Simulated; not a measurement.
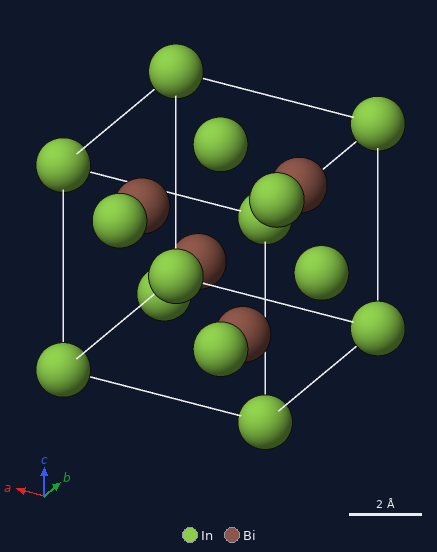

Reference structure: a symmetric starting cell of InBi (made from another compound by putting Bi in place of As). A spheres-only model of the conventional cell (4 times the calculation's cell), seen from a free direction. Lengths and directions refer to the drawn axes.

Computed with DFT PBEsol, scalar-relativistic, plane waves, PAW. Set-up: plane-wave cutoff 420 eV; k-point mesh 12 × 12 × 12; occupations gaussian; smearing width 0.1 eV; no spin polarisation.

The variant: All lengths are scaled by +4.6 % (volume +14.4 %), the atoms keeping their fractional coordinates. No relaxation follows. The starting cell wasn't computed here and needn't be at equilibrium, so the pressure needn't be due to the change alone.

### What does the calculation give for the changed structure?

Among the bonded contacts that change: Bi–In 2.793 → 2.921 Å. The space group stays F-43m (No. 216). The pressure is −0.4 GPa (not all of it need come from the change, since the unchanged cell can be under pressure at this level too). All forces vanish by symmetry.

The changed structure in the same view:

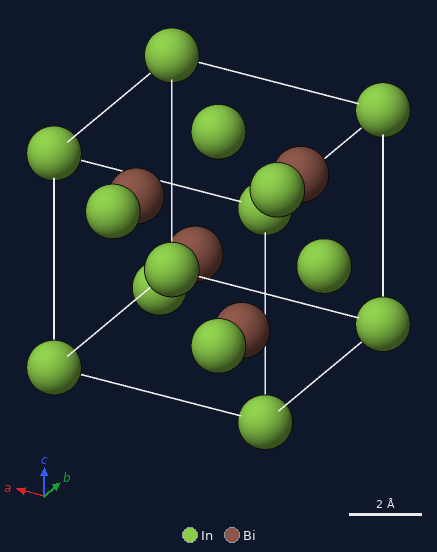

Time and hardware: the PBEsol single point behind this (2 atoms in its input) took 9.7 s of wall time on one thread (processor not recorded). Command: `dft run input.yaml --threads 1 --pin off --max-ram 1331MiB --backend cpu --events-out ev --progress --plain --runs-dir out`. The program was a development build.
